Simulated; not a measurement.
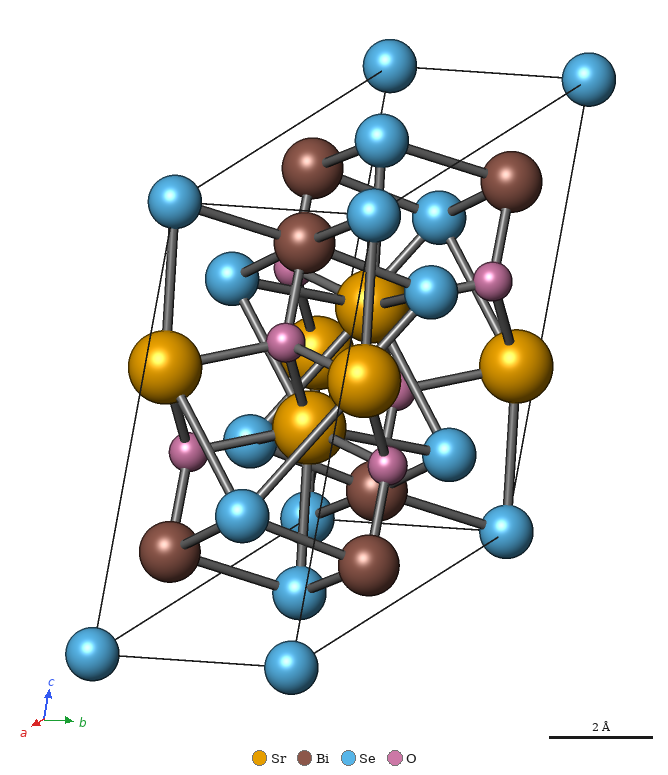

A ball-and-stick rendering, viewed slightly off an axis. The conventional unit cell is drawn as a box.

Bonds shown: Bi–O up to 2.66 Å, Bi–Se up to 3.48 Å, O–Sr up to 3.10 Å, Se–Sr up to 4.09 Å (cut-off distances).

The composition is Sr2Bi2Se3O2.

Describe the environment of the Sr atoms.

Answer. Five Se and three O (about 3.2 to 3.6 Å to Se, 2.5 Å to O).

Describe the environment of the O atoms.

Answer. Each O has three Sr and one Bi in a distorted tetrahedral arrangement (about 2.5 Å to Sr, 2.1 Å to Bi).

In how many dimensions do the bonds extend?

Answer. With all bonds counted the structure is a three-dimensional framework. Leaving out the bonds to Sr, what remains is Bi2Se3O2 chains along [010].

The model was built from a measured structure from the Crystallography Open Database. The atoms were relaxed in a fixed cell with DFT, PBE, plane-wave PAW, scalar-relativistic.

Run time: the run behind this (18 atoms in its input) took 77 s on one thread of AMD EPYC 9B45 (Zen 5). Command: `dft run input.yaml --threads 1 --pin off --max-ram 3072MiB --backend cpu --events-out ev --progress --plain --runs-dir out`. The host was shared, and the program was a development build.
